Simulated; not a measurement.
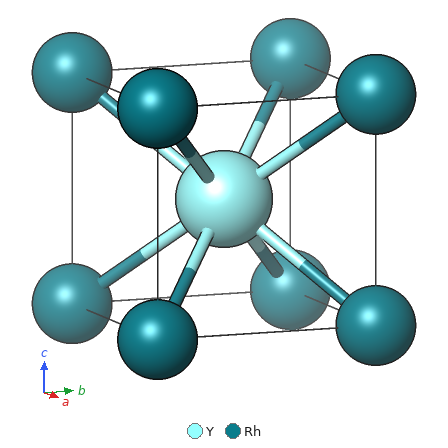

System: YRh, space group Pm-3m (No. 221). The picture shows the cell.

The given structure:
```
CELL_PARAMETERS angstrom
3.40700 0.00000 0.00000
0.00000 3.40700 0.00000
0.00000 0.00000 3.40700
ATOMIC_POSITIONS crystal
Y 0.50000 0.50000 0.50000
Rh 0.00000 0.00000 0.00000
```

Calculation: biaxial strain in the xy plane and strain along z of a crystal, fractional coordinates fixed, by plane-wave density functional theory with PAW datasets, free energies less that of the undisturbed cell. Level: PBEsol, no spin polarisation.

- wave cutoff: 420 eV
- k mesh: 14×14×14
- occupations: Gaussian
- smearing width: 0.15 eV
- k shift: (0, 0, 0) (mesh steps)
- start: as given

Describe the result: the map of the energy change over strain zz and strain xx = yy. The grid: strain zz −0.03, −0.015, 0, 0.015, 0.03 ; strain xx = yy −0.03, −0.015, 0, 0.015, 0.03.

At the origin a neighbouring grid point lies 2.64 meV/atom lower, so the given structure isn't at the minimum of this landscape. The energy change is least, −2.64 meV/atom, at strain zz of −0.015 and strain xx = yy of 0, and largest, 77.75 meV/atom, at strain zz of 0.03 and strain xx = yy of 0.03. Near the origin the softest direction lies along strain zz, turned by about 25° so that strain xx = yy takes the opposite sign; the curvature across the valley is 16.4 times that along it.

Energy change (meV/atom); rows strain xx = yy, columns strain zz:
|  | −0.03 | −0.015 | 0 | 0.015 | 0.03 |
| --- | --- | --- | --- | --- | --- |
| −0.03 | 35.06 | 20.03 | 9.60 | 4.08 | 3.66 |
| −0.015 | 8.92 | 1.19 | −2.40 | −2.00 | 2.66 |
| 0 | −0.92 | −2.64 | 0.00 | 6.23 | 15.92 |
| 0.015 | 4.44 | 7.56 | 15.32 | 26.86 | 41.52 |
| 0.03 | 23.78 | 30.90 | 42.71 | 58.59 | 77.75 |

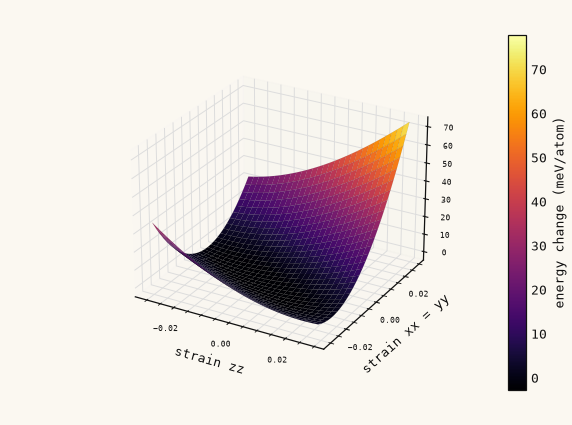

Keep in mind: reference crystal is not relaxed.

Run times: 24 of the runs behind this (PBEsol single point; inputs of 2 atoms) took 4.1 to 14 s of wall time each (median 9.5 s), on one thread of Arm Neoverse V1. Launch command: `dft run input.yaml --threads 1 --pin off --max-ram 2560MiB --backend cpu --events-out ev --progress --plain --runs-dir out`. The hosts were shared, and the program was a development build.
